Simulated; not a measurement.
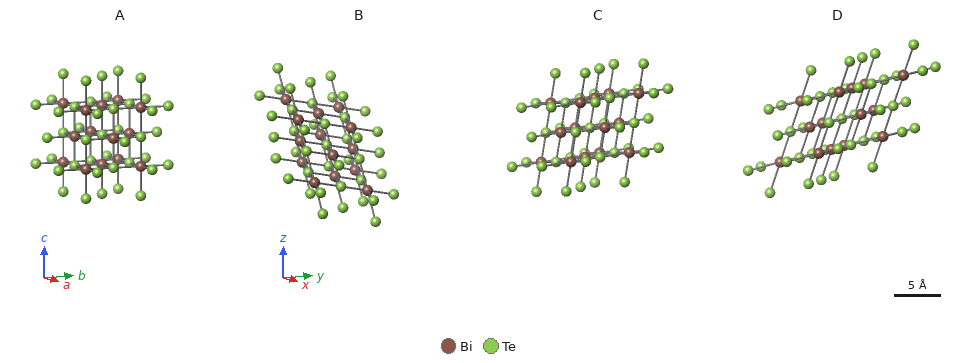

Solid BiTe (Fm-3m): the ratio of the cell's length along [111] to its lengths across, counted as 1 for the reference, is changed at fixed volume (a trigonal path), with the atoms kept at their fractional coordinates. x, y and z are the Cartesian axes of the input. The picture is a ball-and-stick view of the conventional cell (4 times the calculation's cell), seen slightly off an axis. Lengths and directions refer to the drawn axes.

All numbers below come from DFT PBE, scalar-relativistic, plane waves, PAW. Set-up: plane-wave cutoff 420 eV; k-point mesh 14 × 14 × 14; occupations gaussian; smearing width 0.15 eV; no spin polarisation. Energies (free energies at the smearing named) are counted from the cell as listed in its source, which wasn't relaxed.

Rank the frames from lowest to highest energy.

Lowest first: A (the relative ratio 1.00, 0 meV/atom), C (the relative ratio 1.41, 59 meV/atom), B (the relative ratio 0.50, 187 meV/atom), D (the relative ratio 2.00, 384 meV/atom). Over the whole scan: of the computed points the lowest is at the relative ratio 0.85, −4 meV/atom. Further local minima among the points: 1.20 (−1 meV/atom). The end points stand at 187 meV/atom (0.50) and 384 meV/atom (2.00). The unrelaxed reference is under a pressure of 0.8 GPa. The distortion takes the space group from Fm-3m to R-3m, except for Pm-3m at 0.50. At the relative ratio 2.00 the cell of the drawing goes a 6.470 → 7.262 Å, b 6.470 → 7.262 Å, c 6.470 → 7.262 Å, α 90.0° → 60.0°, β 90.0° → 60.0°, γ 90.0° → 60.0°.

Time and hardware: 11 of the runs behind this (PBE single point; inputs of 2 atoms) needed 2.2 to 8.6 s of wall time each (median 5.3 s), on one thread of AMD EPYC 9R45 (Zen 5). Launch command: `dft run input.yaml --threads 1 --pin off --max-ram 2560MiB --backend cpu --events-out ev --progress --plain --runs-dir out`. The hosts were shared with other jobs. The program was a development build.
